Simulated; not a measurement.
Cost and result for the equilibrium volume of Al

**What was measured.** The equilibrium volume of Al (Aluminum) (Fm-3m) is reported as 16.6 Å³/atom at 298.15 K (COD entry, doi:10.1063/1.1698520). The runs below try to reproduce it.

The structure is cubic, space group Fm-3m (No. 225). Conventional cell: a = 4.050 Å, b = 4.050 Å, c = 4.050 Å, α = 90.00°, β = 90.00°, γ = 90.00°. Around Al (site symmetry m-3m) lie 12 Al at 2.86 Å.

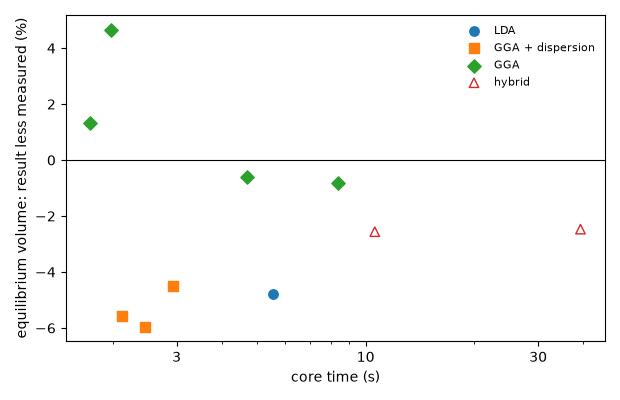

Miss against cost for the timed runs; open symbols mark coarse meshes.

| rung | level | program and potentials | cutoff (eV) | k mesh | smearing | task | core time | chip | equilibrium volume (Å³/atom) | miss | notes |
| --- | --- | --- | --- | --- | --- | --- | --- | --- | --- | --- | --- |
| GGA | RPBE | unnamed code, built-in PAW | 420 | 11 × 11 × 11 | fermi-dirac 0.05 | relaxation of cell and atoms | 1.7 s | Arm Neoverse V1 | 16.82 | +1.3 % | potentials made for PBE, which the program adapts in part |
| GGA | BLYP | unnamed code, built-in PAW | 420 | 11 × 11 × 11 | fermi-dirac 0.05 | relaxation of cell and atoms | 2 s | Intel Xeon Platinum 8259CL Skylake/Cascade Lake | 17.37 | +4.6 % | potentials made for PBE, which the program adapts in part |
| GGA + dispersion | revPBE+D4 | unnamed code, built-in PAW | 420 | 11 × 11 × 11 | fermi-dirac 0.05 | relaxation of cell and atoms | 2.1 s | Intel Xeon 6975P-C Granite Rapids | 15.67 | -5.6 % | potentials made for PBE, which the program adapts in part |
| GGA + dispersion | RPBE+D4 | unnamed code, built-in PAW | 420 | 11 × 11 × 11 | fermi-dirac 0.05 | relaxation of cell and atoms | 2.5 s | Intel Xeon 6975P-C Granite Rapids | 15.61 | -6.0 % | potentials made for PBE, which the program adapts in part |
| GGA + dispersion | BLYP+D4 | unnamed code, built-in PAW | 420 | 11 × 11 × 11 | fermi-dirac 0.05 | relaxation of cell and atoms | 2.9 s | Arm Neoverse V1 | 15.85 | -4.5 % | potentials made for PBE, which the program adapts in part |
| GGA | PBE | unnamed code, SSSP precision PAW | 408 | 11 × 11 × 11 | fermi-dirac 0.05 | equation of state | 4.7 s | Arm Neoverse V1 | 16.50 | -0.6 % | - |
| LDA | LDA | unnamed code, JTH PAW LDA | 570 | 11 × 11 × 11 | fermi-dirac 0.05 | equation of state | 5.6 s | Intel Xeon Platinum 8259CL Skylake/Cascade Lake | 15.81 | -4.8 % | - |
| GGA | PBE | unnamed code, PseudoDojo standard | 544 | 11 × 11 × 11 | fermi-dirac 0.05 | equation of state | 8.4 s | Arm Neoverse N1 | 16.46 | -0.8 % | - |
| hybrid | HSEsol | unnamed code, built-in PAW | 420 | 6 × 6 × 6 | fermi-dirac 0.05 | relaxation of cell and atoms | 11 s | Arm Neoverse V2 | 16.18 | -2.5 % | coarse mesh; potentials made for PBE, which the program adapts in part |
| hybrid | HISS | unnamed code, built-in PAW | 420 | 6 × 6 × 6 | fermi-dirac 0.05 | equation of state | 39 s | Arm Neoverse V1 | 16.19 | -2.5 % | coarse mesh; potentials made for PBE, which the program adapts in part |

Times are single runs on shared hosts and different chips, so they are rough; meshes, cutoffs and the tasks' sizes weigh on the time. All rows: no spin polarisation. Smearing widths are in eV. For a metal such meshes aren't converged. Meshes differ between rows, which moves values too. Meshes are those of the run's cell of 1 atom unless a note names another. Relaxations stop with up to 0.15 GPa left, so their last digit isn't settled. Misses use the values as printed. Runs on faulty files, with rough fits or with known faults for this quantity aren't shown. No row holds spin-orbit coupling.

By rung: LDA 15.81; GGA 16.46 to 17.37; GGA + dispersion 15.61 to 15.85; hybrid on coarse meshes 16.18 to 16.19 (Å³/atom). Measured: 16.6 Å³/atom at 298.15 K (COD entry, doi:10.1063/1.1698520). Closest, coarse meshes and atomic bases left aside, is PBE with the program, SSSP precision PAW (-0.6 %). The runs are for a static lattice, while measurements hold temperature and zero-point motion.
